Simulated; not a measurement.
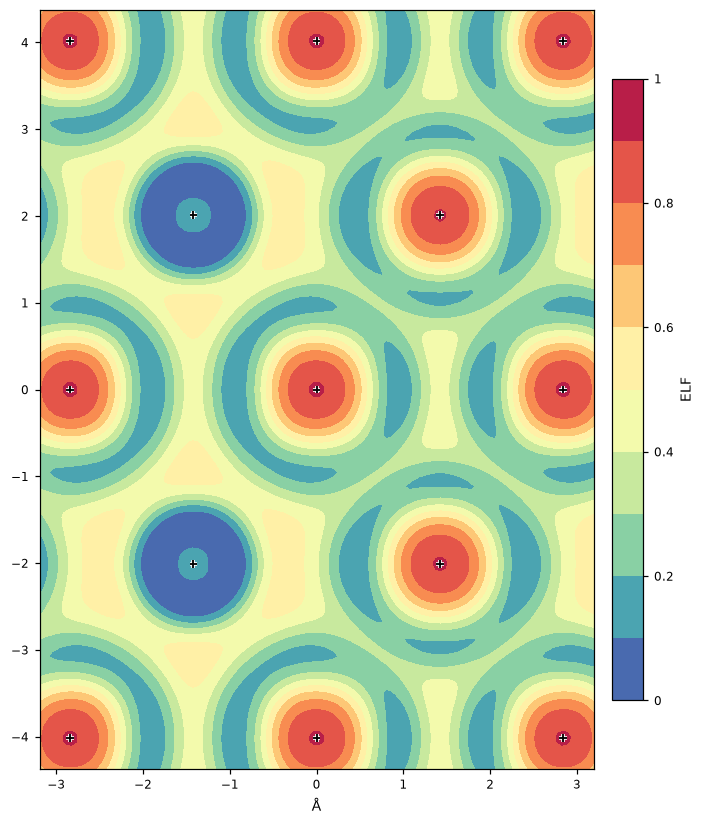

The electron localisation function on a plane through atoms (crosses mark nuclei in the plane).

Theory: DFT PBEsol, scalar-relativistic, plane waves, PAW.

Candidates:
A. Al3Ni2, a = 4.00 Å, b = 4.00 Å, c = 4.86 Å, α = 90.00°, β = 90.00°, γ = 120.00°. Space group P1; a structure from a database of computed crystals, not necessarily the ambient phase; changed on purpose from its base cell (atom 5 moved 0.15 A); not relaxed (largest force 1.4 eV/Å); computed without spin polarisation.
B. Ti, a = 3.21 Å, b = 3.21 Å, c = 3.21 Å, α = 90.00°, β = 90.00°, γ = 90.00°. Space group Im-3m; computed without spin polarisation.
C. Mn3Al, a = 5.68 Å, b = 5.68 Å, c = 5.68 Å, α = 90.00°, β = 90.00°, γ = 90.00°. Space group Fm-3m; a structure from a database of computed crystals, not necessarily the ambient phase; spin-polarised.

### Which candidate gave the map?

Candidate C: Mn3Al on the (11̄0) plane of the conventional cell, which holds Mn and Al. Mn–Mn (2.46 Å): the ELF is about 0.30 at the midpoint. Mn–Al (2.46 Å): the ELF is about 0.30 at the midpoint.

Wall time of the runs: PBEsol cell relaxation, 13 s on one thread; PBEsol single point (2 runs, 5 to 8 atoms), 48 to 78 s each on 2 threads. They ran on Arm Neoverse V1 or Arm Neoverse V2. This isn't a like-for-like benchmark. The hosts were shared with other jobs. The program was a development build.
